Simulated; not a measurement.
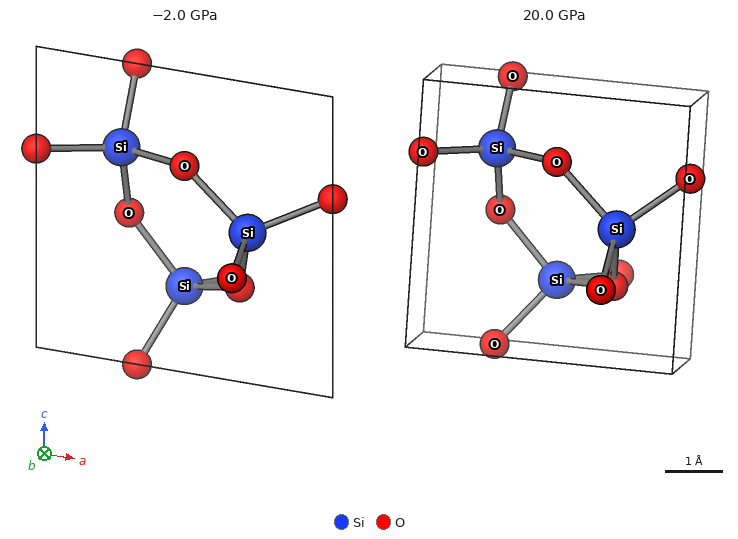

A crystal of SiO2 (set up in R32), relaxed (cell and atoms) at several target pressures. The picture shows the first and the last member. Style: ball-and-stick. Shown: the cell of the calculation, along the b axis.

Computed with an electronic-structure code: DFT r2SCAN, scalar-relativistic, plane waves, PAW. (plane-wave cutoff 500 eV; k-point mesh 6 × 6 × 6; occupations gaussian; smearing width 0.02 eV; no spin polarisation; cell and atoms relaxed; force threshold 0.008 eV/Å)

```json
{"pressure (GPa)": "−2.0", "volume (Å³/atom)": "16.518", "a (Å)": "5.360", "band gap (eV)": "6.26"}
{"pressure (GPa)": "0.0", "volume (Å³/atom)": "15.939", "a (Å)": "5.287", "band gap (eV)": "6.35"}
{"pressure (GPa)": "2.0", "volume (Å³/atom)": "15.392", "a (Å)": "5.217", "band gap (eV)": "6.36"}
{"pressure (GPa)": "5.0", "volume (Å³/atom)": "?", "a (Å)": "?", "band gap (eV)": "?"}
{"pressure (GPa)": "10.0", "volume (Å³/atom)": "13.543", "a (Å)": "4.974", "band gap (eV)": "6.14"}
{"pressure (GPa)": "20.0", "volume (Å³/atom)": "11.885", "a (Å)": "4.748", "band gap (eV)": "5.57"}
```

> Fill in the missing row.

Murnaghan's form V = V₀(1 + B′P/B₀)^(−1/B′), with V₀ = 15.939 Å³ from the row at zero pressure, fits the other rows with B₀ = 55.4 GPa and B′ = 1.35 (largest miss 0.022 Å³). At 5.0 GPa it gives 15.939 × (1 + 1.35 × 5.0/55.4)^(−1/1.35) = 14.638 Å³ per atom. The calculation gives 14.642 Å³/atom (a = 5.120 Å). The estimate is 0.004 Å³/atom too low. For the gap a parabola through the rows 0.0, 2.0, 10.0 gives 6.33 eV, and the calculation 6.31 eV (semilocal gaps, lower than measured ones as a rule). From the first member to the last: O–Si 1.629 → 1.591 Å, O–Si 1.615 → 1.578 Å.

The whole series:

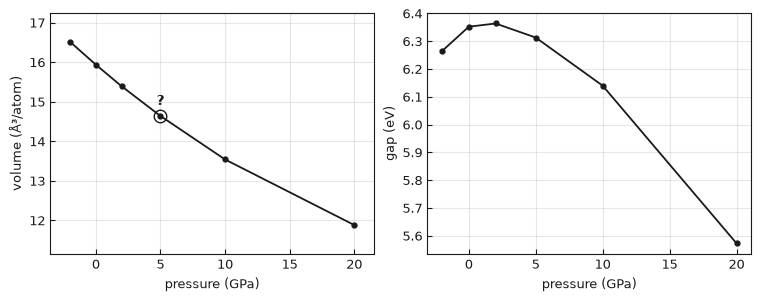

Whether another phase lies lower wasn't checked.

Cost: 6 of the runs behind this (inputs of 9 atoms) took 24 s to 2.2 min of wall time each (median 1.8 min), on 2 threads of AMD EPYC 9R45 (Zen 5) or Arm Neoverse V2. Among them: r2SCAN cell relaxation, 24 s. Launch command: `dft run input.yaml --threads 2 --pin off --max-ram 5120MiB --backend cpu --events-out ev --progress --plain --runs-dir out`. The hosts were shared, and the program was a development build.
